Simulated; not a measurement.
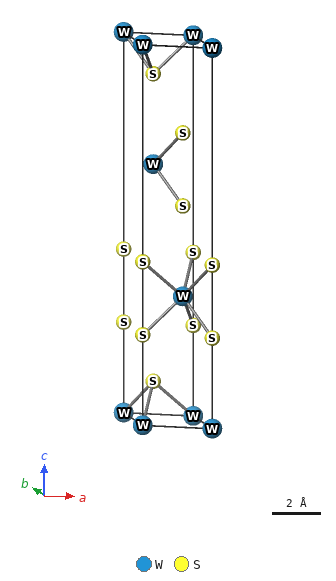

Phonons of a crystal of WS₂ relaxed at 18 GPa, space group R3m (No. 160), at the zone centre. Style: ball-and-stick. Shown: the conventional cell (3 times the calculation's cell), slightly off an axis. Lengths and directions refer to the drawn axes.

Level of theory: DFT PBEsol, scalar-relativistic, plane waves, PAW.

Input
```yaml
crystal:
  lattice:
    - [1.5228090589, 0.87919422, 5.4637976271]
    - [-1.5228090589, 0.87919422, 5.4637976271]
    - [0.0, -1.7583884401, 5.4637976271]
  atoms:
    - { symbol: W, position: [-0.0005313493, -0.0005313493, -0.0005313493] }
    - { symbol: S, position: [0.761858854, 0.761858854, 0.761858854] }
    - { symbol: S, position: [0.5699724954, 0.5699724954, 0.5699724954] }
basis:
  ecutwfc: 420
kpoints:
  mp_grid: { grid: [12, 12, 12] }
hamiltonian:
  xc: pbesol
scf:
  occupations: { method: gaussian, width: 0.01 }
output:
  eigenvalues: true
phonons:
  method: dfpt
  eigenvectors: true
```

Run as
```bash
dft run input.yaml --threads 1 --pin off --max-ram 3072MiB --backend cpu --events-out ev --progress --plain --runs-dir out
```

Frequencies are those without the non-analytic (LO–TO) term.

Which optical modes does it have, at what frequencies, and is it stable there?

The calculation's cell holds 3 atoms, so there are 6 optical modes, in 4 levels. The optical modes span 2E + 2A₁. No level is unstable.

```
level  symmetry  frequency (cm⁻¹)                    activity
    1         E               328  infrared- and Raman-active
    2         E               374  infrared- and Raman-active
    3        A₁               453  infrared- and Raman-active
    4        A₁               469  infrared- and Raman-active
```

The displacement patterns (one member of each degenerate set):

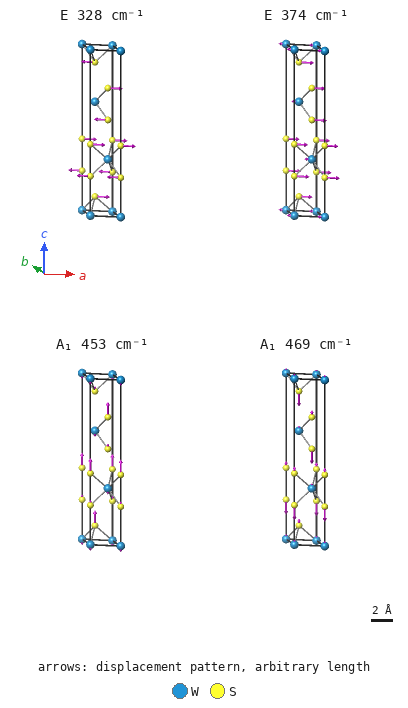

Limits of the set-up: without a dispersion correction the spacing of layers or molecules that only dispersion holds together is unreliable.

Run time: the PBEsol phonon run behind this took 3.2 min (wall time) on one thread of Intel Xeon 6975P-C (Granite Rapids), with a peak memory of 1.4 GiB. The host was shared, so the time is rough. The program was a development build.
